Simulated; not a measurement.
The structure in question:

```
CELL_PARAMETERS angstrom
6.04080 0.00000 0.00000
0.00000 6.04080 0.00000
0.00000 0.00000 6.04080
ATOMIC_POSITIONS crystal
Hg 0.00000 0.00000 0.00000
Te 0.50000 0.00000 0.00000
Hg 0.00000 0.50000 0.50000
Te 0.50000 0.50000 0.50000
Hg 0.50000 0.00000 0.50000
Te 0.00000 0.00000 0.50000
Hg 0.50000 0.50000 0.00000
Te 0.00000 0.50000 0.00000
```

Question: What crystal do these data define?

Answer: The structure is one of HgTe. Its lattice is face-centred cubic, its space group Fm-3m (No. 225). It belongs to the family called rock salt (NaCl type). Cell content 4 Hg, 4 Te; Z = 4. The coordination shell of Hg holds six Te in an octahedral arrangement at 3.02 Å. Te sits among six Hg in an octahedral arrangement at 3.02 Å. The bonds build a three-dimensional framework.

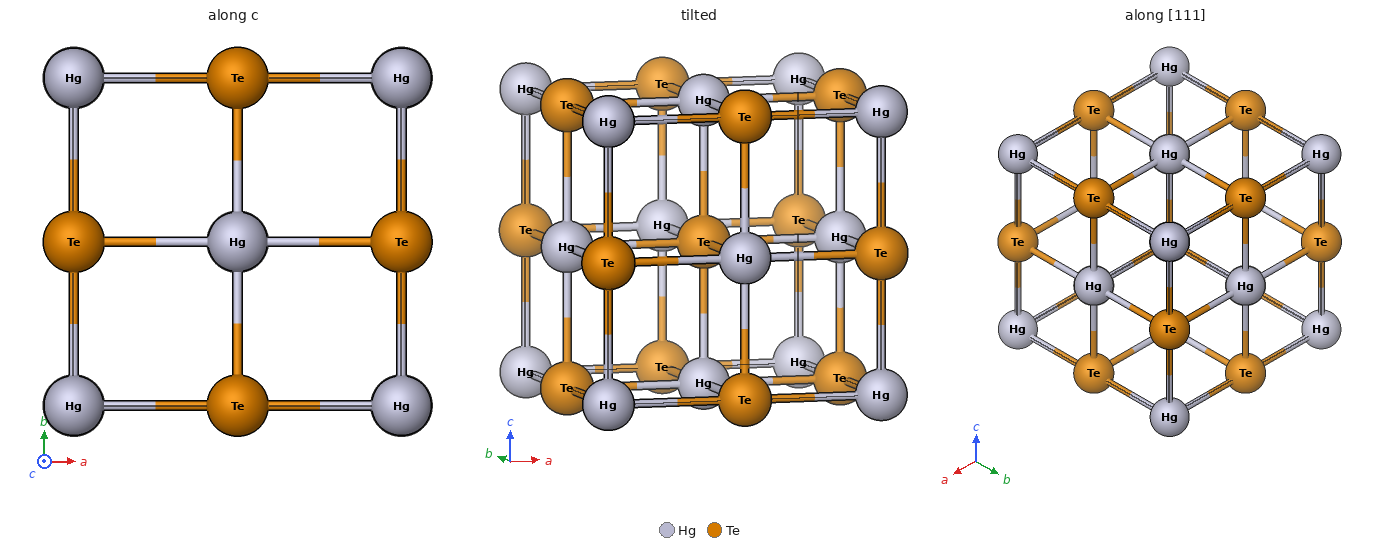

The crystal in a ball-and-stick representation, seen along the c axis, slightly off an axis and along [111]. The parallelepiped is the conventional unit cell. Colours: mercury light grey, tellurium orange.

The structure comes from a structure as deposited in the Crystallography Open Database. Earlier steps of the study may have refined or changed the cell and positions. It went into a calculation with the program.

Run time: the PBEsol single point behind this (2 atoms in its input) took 5.7 s on 4 threads (processor not recorded). Command: `dft run input.yaml --threads 4 --pin off --max-ram 3686MiB --backend cpu --events-out ev --progress --plain --runs-dir out`. The program was a development build.
